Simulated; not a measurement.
# A series of single points on WSe₂

System: WSe₂ (6 atoms in the cell).
Method: DFT PBE+D3(BJ), scalar-relativistic, plane waves, PAW, no spin polarisation.

The 5 runs differ only in the geometry, by a strain of the cell at fixed fractional positions. Against run 3, the strain is εxx = η. The structure derives from an entry of the Crystallography Open Database.

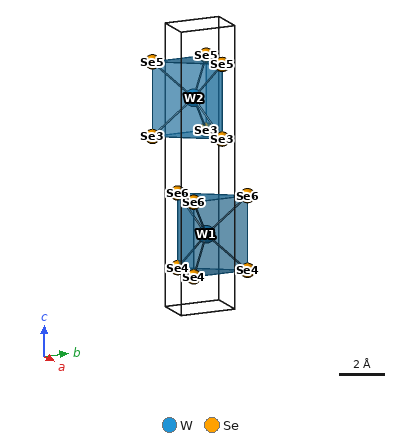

Figure 1. The structure of run 3 (polyhedral view of the cell of the calculation, seen slightly off an axis; polyhedra are completed across the faces of the cell; atoms are numbered from 1 in the order of the input).

**Input of run 3**
```yaml
crystal:
  lattice:
    - [3.1150761813, 0.0, 0.0]
    - [-1.5575380906, 2.839721166, 0.0]
    - [0.0, 0.0, 12.7886113051]
  atoms:
    - { symbol: W, position: [0.3333333333, 0.6666666667, 0.25] }
    - { symbol: W, position: [0.6666666667, 0.3333333333, 0.75] }
    - { symbol: Se, position: [0.3333333333, 0.6666666667, 0.6182912222] }
    - { symbol: Se, position: [0.6666666667, 0.3333333333, 0.1182912222] }
    - { symbol: Se, position: [0.3333333333, 0.6666666667, 0.8817087778] }
    - { symbol: Se, position: [0.6666666667, 0.3333333333, 0.3817087778] }
basis:
  ecutwfc: 420
kpoints:
  mp_grid: { grid: [12, 12, 2] }
hamiltonian:
  xc: pbe
  dispersion: d3bj
scf:
  occupations: { method: gaussian, width: 0.05 }
output:
  forces: true
  stress: true
  eigenvalues: true
```

Command:
```bash
dft run input.yaml --threads 1 --pin off --max-ram 2560MiB --backend cpu --events-out ev --progress --plain --runs-dir out
```

Run 4 differs from it as follows:
```diff
-    - [3.1150761813, 0.0, 0.0]
-    - [-1.5575380906, 2.839721166, 0.0]
+    - [3.3610032482, 0.0, 0.0]
+    - [-1.6805016241, 2.839721166, 0.0]
```

**Results, with one run withheld**

| run | strain parameter η (%) | free energy per atom, from the lowest run given (meV) | pressure (GPa) | gap on the mesh (eV) |
| --- | --- | --- | --- | --- |
| 1 | −5.2632 | 157.36 | 19.30 | 0.45 |
| 2 | −2.6316 | 61.41 | 13.16 | 0.89 |
| 3 | 0.0000 | 0.00 | 8.00 | 0.95 |
| 4 | 7.8947 | ? | ? | ? |
| 5 | 15.7895 | 73.28 | −9.77 | 0.86 |

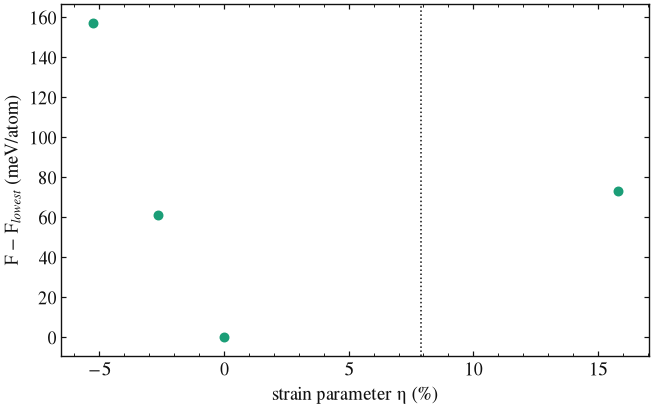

Figure 2. Free energy per atom of the runs given; the dotted line marks run 4.

What should run 4 give?

A quadratic polynomial in the coordinate, fitted to the 4 runs given, misses them by at most 3.86 meV per atom. With x = η − 1.9737, it reads F = −37.864 − 14.783 x + 1.6527 x² (meV per atom). At run 4 it gives −67.45 meV per atom, and the run itself gives −34.40. The fit has its minimum at η = 6.4461 %. So low a polynomial doesn't follow these energies more closely. The gap on the mesh lies between 0.45 eV (run 1) and 0.95 eV (run 3); run 4 has 0.89 eV. These are gaps of this functional on this mesh, which can miss the band edges; they aren't the measured gap.

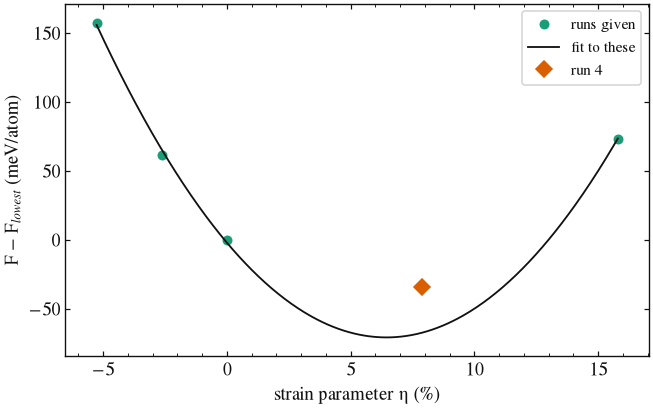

Figure 3. The fit and the withheld run.

**Output, shortened to warnings, some set-up lines, iterations and results (run 4)**
```
Basis set: ecut = 420 eV, 2399 PW (Γ), exchange–correlation on 48×48×180 points (8 copies of the dense FFT grid, shifted against one another)
Symmetry: 8 space group operations
k-points: 86 of 288
Initial density: superposition of atomic densities (neutral atoms: chi_scale 0, normalization atom), corrected by the library's trained network
[...]
SCF iter   1: F=—  HF=-42651.945983 eV  |F-HF|=—  |Δ(HF+E_count)|=         —  Δρ=4.33e-3  dr2=8.13e-3  ethr=1.77e-3  ⟨swp⟩=6.3  Hψ=17568  notcnv=0  defer=5
SCF iter   2: F=—  HF=-42651.954368 eV  |F-HF|=—  |Δ(HF+E_count)|=   8.38e-3  Δρ=2.52e-3  dr2=2.00e-3  ethr=8.84e-6  ⟨swp⟩=2.0  Hψ=7537  notcnv=0  defer=29
SCF iter   3: F=—  HF=-42651.958391 eV  |F-HF|=—  |Δ(HF+E_count)|=   4.02e-3  Δρ=7.77e-4  dr2=9.16e-4  ethr=2.17e-6  ⟨swp⟩=2.0  Hψ=6238  notcnv=0  defer=4
SCF iter   4: F=—  HF=-42651.958570 eV  |F-HF|=—  |Δ(HF+E_count)|=   1.79e-4  Δρ=8.21e-5  dr2=5.34e-6  ethr=9.96e-7  ⟨swp⟩=2.5  Hψ=7185  notcnv=0  defer=4
SCF iter   5: F=—  HF=-42651.958603 eV  |F-HF|=—  |Δ(HF+E_count)|=   3.26e-5  Δρ=3.28e-5  dr2=1.10e-6  ethr=5.80e-9  ⟨swp⟩=2.1  Hψ=7424  notcnv=0  defer=4
SCF iter   6: F=—  HF=-42651.958605 eV  |F-HF|=—  |Δ(HF+E_count)|=   2.06e-6  Δρ=7.57e-6  dr2=1.03e-7  ethr=1.20e-9  ⟨swp⟩=2.0  Hψ=8389  notcnv=0  defer=4
SCF iter   7: F=-42651.958605 eV  HF=-42651.958605 eV  |F-HF|=3.15e-8  |Δ(HF+E_count)|=   5.81e-8  Δρ=3.66e-6  dr2=1.91e-8  ethr=1.09e-10  ⟨swp⟩=7.7  Hψ=18561  notcnv=0
SCF 1 converged in 7 iterations: F = -42651.958605 eV  dr2 = 1.91e-8
SCF converged after 7 iterations
Free energy (F): -42651.958605 eV
Harris-Foulkes:  -42651.958605 eV  (|F-HF|=3.15e-8)
Internal energy: -42651.958605 eV  (E = F + TS)
E sigma→0 (E₀):  -42651.958605 eV
Fermi energy:    13.388392 eV
--- Per-component energies (eV) ---
  E_band       = -1687.051775
  E_kinetic    = 1375.914547
  E_local      = -11188.035490  (includes V_loc(G=0)·N_el)
  E_nonlocal   = -2379.504651
  E_hartree    = 5376.428623
  E_xc         = -951.846677
  E_vxc        = -871.994408  (∫ρ·V_xc dr)
  E_paw        = -24771.243112  (= ΣΔE_a)
  E_vpaw       = 623.707248  (= ΣTr[D̂ρ^β])
  E_aug_tail   = -0.002473  (compensation charges beyond the density's cutoff)
  E_ewald      = -10110.886949
  E_disp       = -2.782422  (pairwise vdW)
  E_smearing   = -0.000000  (= −TS)
  E_closure    = -0.000000  (closes the sum)
  Σ components = -42651.958605   (vs F -42651.958605, Δ=0.00e0)
--- Forces (eV/Å), atoms counted from 1 ---
  atom   1  W      0.00000000    -0.16515110     0.00000000
  atom   2  W      0.00000000     0.16515110     0.00000000
  atom   3  Se     0.00000000    -0.08663782     0.25369340
  atom   4  Se     0.00000000     0.08663782     0.25369340
  atom   5  Se     0.00000000    -0.08663782    -0.25369340
  atom   6  Se     0.00000000     0.08663782    -0.25369340
  max |Σ_I F_I| component: 0.00e0 eV/Å
--- Stress (GPa, compression-positive) ---
       -5.496284       0.000000       0.000000
        0.000000      -1.500277       0.000000
        0.000000       0.000000      -2.292444
  P = ⅓ Tr σ = -3.0963 GPa (-30.963 kbar)
```

Notes: Spin–orbit coupling is left out, which matters for W.

Time and hardware: 5 timed runs behind this (PBE+D3(BJ) single point; inputs of 6 atoms) took 28 to 35 s of wall time each (median 30 s), on one thread of Arm Neoverse V1. The hosts were shared, and the program was a development build.
